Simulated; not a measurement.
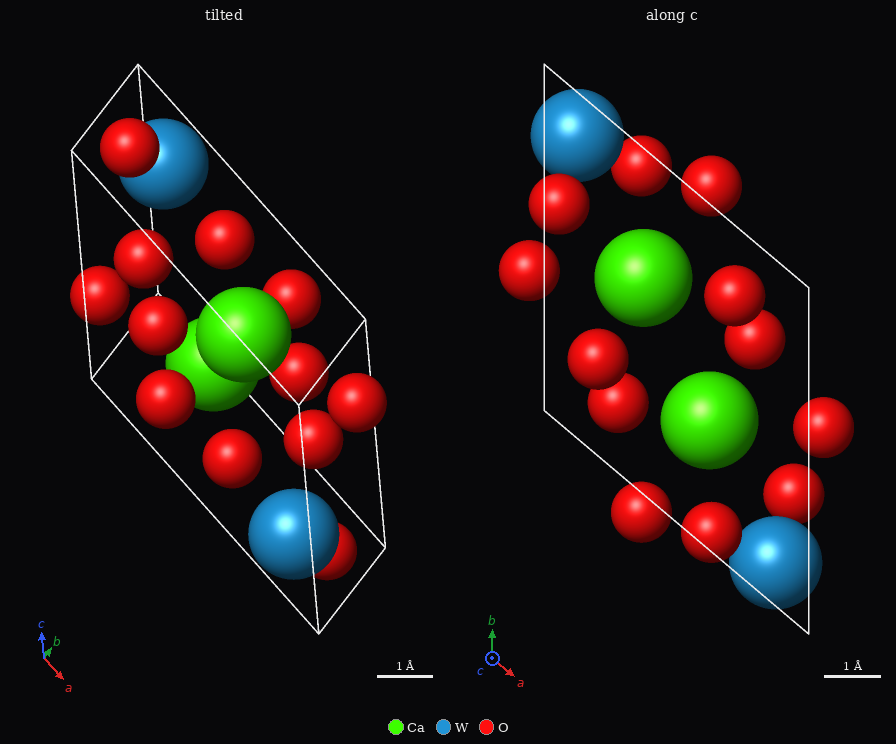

We look at a spheres-only model of the crystal slightly off an axis and along the c axis. The parallelepiped is the simulation cell.

The program read this input:
```yaml
crystal:
  lattice:
    - [3.6929874699, -5.6262698368, -0.0478579954]
    - [3.6929874699, 5.6262698368, -0.0478579954]
    - [-3.6445302834, 0.0, 3.7413581808]
  atoms:
    - { symbol: Ca, position: [0.6250105157, 0.3749894843, 0.75] }
    - { symbol: Ca, position: [0.3749894843, 0.6250105157, 0.25] }
    - { symbol: W, position: [0.124945578, 0.875054422, 0.75] }
    - { symbol: W, position: [0.875054422, 0.124945578, 0.25] }
    - { symbol: O, position: [0.9436306432, 0.3675733046, 0.1639246806] }
    - { symbol: O, position: [0.6324266954, 0.0563693568, 0.3360753194] }
    - { symbol: O, position: [0.0563693568, 0.6324266954, 0.8360753194] }
    - { symbol: O, position: [0.3675733046, 0.9436306432, 0.6639246806] }
    - { symbol: O, position: [0.2796877515, 0.2037149419, 0.147394431] }
    - { symbol: O, position: [0.7962850581, 0.7203122485, 0.352605569] }
    - { symbol: O, position: [0.7203122485, 0.7962850581, 0.852605569] }
    - { symbol: O, position: [0.2037149419, 0.2796877515, 0.647394431] }
kpoints:
  mp_grid: { grid: [6, 6, 6] }
hamiltonian:
  xc: pbesol
scf:
  occupations: { method: fixed }
phonons:
  method: dfpt
  dielectric: true
  qpoints: [[0, 0, 0]]
  rigid_motions: translations
```
Run as:
```sh
dft run input.yaml --threads 4 --pin off --max-ram 7372MiB --backend cpu --events-out ev --progress --plain --runs-dir out
```

Method used: unnamed code, DFT, PBEsol, plane waves, PAW. It ran with plane-wave cutoff 420 eV, a 6×6×6 mesh of k-points, no spin polarisation.

### How large a gap does the method give, if there is one?

An insulator at this level, with a gap of 4.09 eV, direct.

### What does the calculation give for ε∞?

ε∞ averages 3.9.

The cell started as a structure listed in the Materials Project. Earlier steps of the study may have refined or changed the cell and positions. It went into a calculation with the program.

Time and hardware: the PBEsol phonon run behind this took 5.6 min of wall time on 4 threads of AMD EPYC 9R45 (Zen 5), with a peak memory of 3.9 GiB. The host was shared, so the time is rough. The program was a development build.
